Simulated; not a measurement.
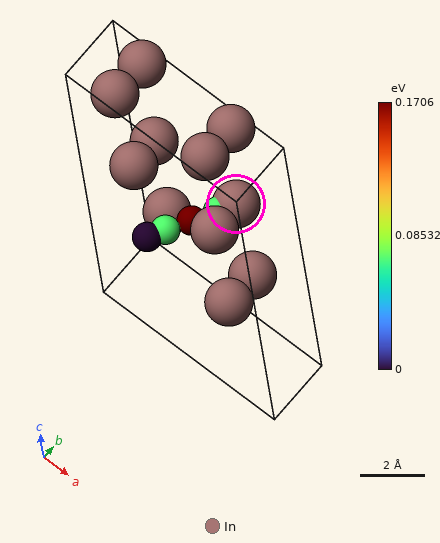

A search for the minimum-energy path of a defect cell of composition In with an In vacancy (11 atoms in the cell) by the nudged elastic band. Images are numbered from 0 (start) to 4 (end). The start is drawn whole; smaller spheres mark the moving atoms (In) in the later images, joined by lines and coloured by the energy of the image relative to the start. Style: spheres-only. Shown: the simulation cell (origin moved), slightly off an axis. The moving atom is ringed, with any periodic copies.

These are results of DFT, PAW plane waves, PBE, not measurements.

Input
```yaml
crystal:
  lattice:
    - [-3.24562944, 3.24562944, 4.93129754]
    - [3.24562944, -3.24562944, 4.93129754]
    - [4.86844416, 4.86844416, -7.39694631]
  atoms:
    - { symbol: In, position: [-0.00136535, 0.00039669, 0.0004429] }
    - { symbol: In, position: [-0.00015519, 0.00304733, 0.33538656] }
    - { symbol: In, position: [0.00318288, -0.00097529, 0.66728366] }
    - { symbol: In, position: [0.00559854, 0.49911233, 0.33769875] }
    - { symbol: In, position: [0.00102698, 0.50526094, 0.66941231] }
    - { symbol: In, position: [0.50287221, 0.00600415, 0.00253962] }
    - { symbol: In, position: [0.49917629, 0.00042183, 0.33485709] }
    - { symbol: In, position: [0.49959484, 0.00235664, 0.66798182] }
    - { symbol: In, position: [0.49621841, 0.50264912, 0.00077699] }
    - { symbol: In, position: [0.49938369, 0.50126739, 0.33382969] }
    - { symbol: In, position: [0.49945409, 0.50095748, 0.66550465] }
kpoints:
  mp_grid: { grid: [3, 3, 2] }
magnetization:
  spin_polarized: false
scf:
  occupations: { method: fermi_dirac, width: 0.05 }
hamiltonian:
  pseudopotentials: { kind: paw }
  xc: pbe
basis:
  ecutwfc: 420
neb:
  images: 3
  relax_end_points: true
  climbing: true
  f_tol: 0.05
  max_iterations: 40
  order_check: false
  final_atoms:
    - { symbol: In, position: [-0.00136535, 0.00039669, 0.0004429] }
    - { symbol: In, position: [-0.00015519, 0.00304733, 0.33538656] }
    - { symbol: In, position: [0.00318288, -0.00097529, 0.66728366] }
    - { symbol: In, position: [0.00559854, 0.49911233, 0.33769875] }
    - { symbol: In, position: [0.00102698, 0.50526094, 0.66941231] }
    - { symbol: In, position: [0.50287221, 0.00600415, 0.00253962] }
    - { symbol: In, position: [0.00135585, -0.4986007, 0.00110991] }
    - { symbol: In, position: [0.49959484, 0.00235664, 0.66798182] }
    - { symbol: In, position: [0.49621841, 0.50264912, 0.00077699] }
    - { symbol: In, position: [0.49938369, 0.50126739, 0.33382969] }
    - { symbol: In, position: [0.49945409, 0.50095748, 0.66550465] }
```

Run as
```bash
dft run input.yaml --threads 4 --pin off --max-ram 8192MiB --backend cpu --events-out ev --progress --plain --runs-dir out
```

### Describe the path and its energy.

It is a vacancy jump: a nearby atom moves into the empty site and leaves its own site empty. An In atom travels furthest, 3.11 Å from end to end, along [−3 −3 −2], on a straight line. At the highest image its nearest neighbour (In) is 3.15 Å away, against 3.18 Å at the start, and the surrounding atoms stand up to 0.38 Å off the mean of their end positions. The barrier is about 0.171 eV in both directions, with image 2 at the top; the ends have the same energy. The band converged in 6 iterations. The largest component of the band force went from 0.68 to 0.015 eV/Å. The climbing image converged on the top of the path. Its curvatures weren't checked.

Limits of the set-up: the periodic images lie only 6.7 Å apart, so the values are limited by the cell's size.

Cost: 3.8 min on 4 threads of Arm Neoverse V1, on a shared host, peak memory 1.5 GiB.
